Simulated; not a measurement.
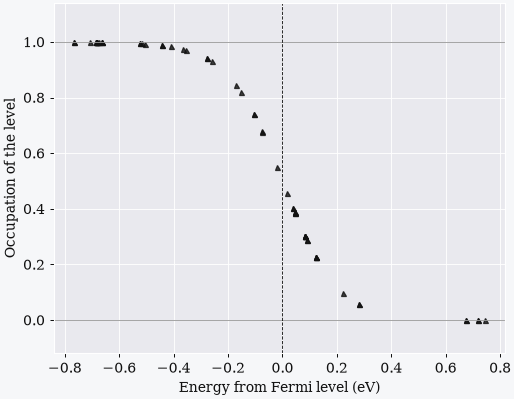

Occupations of the one-electron levels of the k mesh against their energy, from a run on Ta₃Sn, space group Pm-3n (No. 223), 8 atoms in the cell, with the program.

**Name the smearing function and its width.**

Fermi-Dirac smearing with a width of 0.1 eV. The occupations stay between 0 and 1 and have long exponential tails; the slope at the Fermi level is 1/(4 × width).

Run time: the run behind this (8 atoms in its input) needed 6.6 s (wall time) on one thread of Arm Neoverse V2. The host was shared, and the program was a development build.
